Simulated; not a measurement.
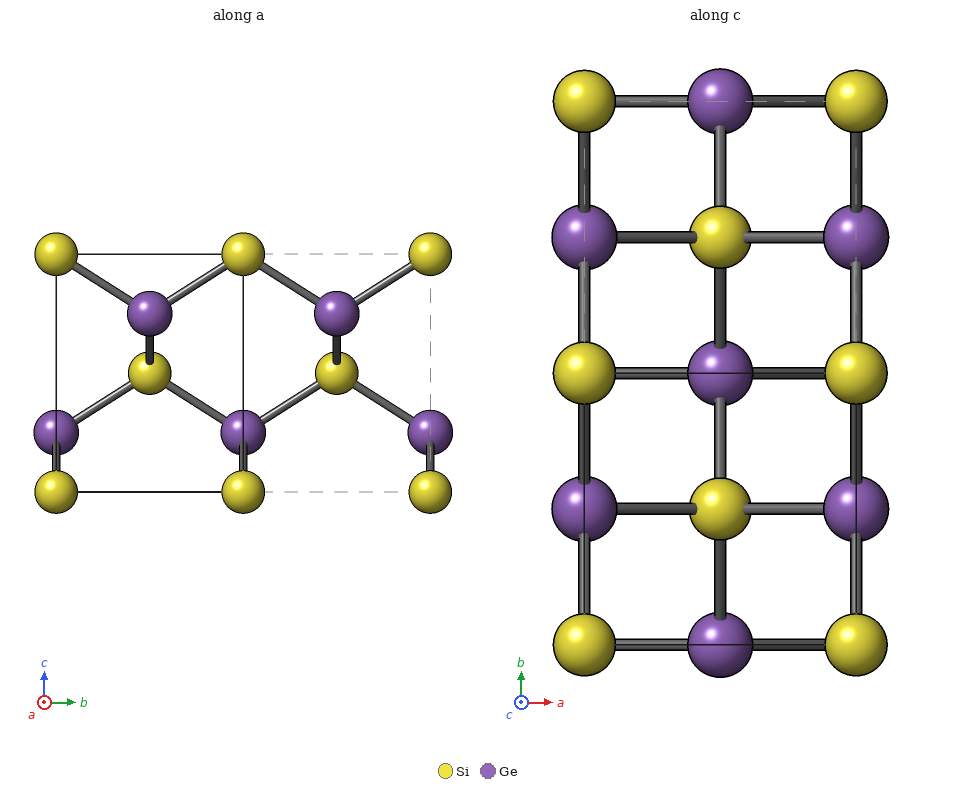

Structure drawing (ball-and-stick), viewed along the a axis and along the c axis. The drawing covers 1×2×1 cells, and the solid lines enclose one conventional unit cell.

SiGe, space group I-4m2 (No. 119), a = 4.36 Å, b = 4.36 Å, c = 5.54 Å, α = 90.00°, β = 90.00°, γ = 90.00°.

Theory: DFT LDA, scalar-relativistic, plane waves, PAW. Numerical settings: plane-wave cutoff 420 eV, k-points about 0.18 Å⁻¹ apart, Gaussian smearing of 0.05 eV, no spin polarisation.

Metal or not?

No gap: in this calculation bands cross the Fermi level.

What pressure does the calculation give for this cell?

The computed pressure is -11.4 GPa (stretched: it would shrink). The stress isn't hydrostatic: its largest component is 13.5 GPa in size.

Origin of the cell: a structure listed in the Materials Project. The cell was then strained or its atoms displaced on purpose. It was run through an electronic-structure code as a DFT input.

At this level of theory the cell isn't at rest (stretched, at -11 GPa), so its distances can differ from those at equilibrium, the more so the softer the solid.

Timing: the LDA single point behind this (2 atoms in its input) took 9.5 s (wall time) on one thread (processor not recorded). The program was a development build.
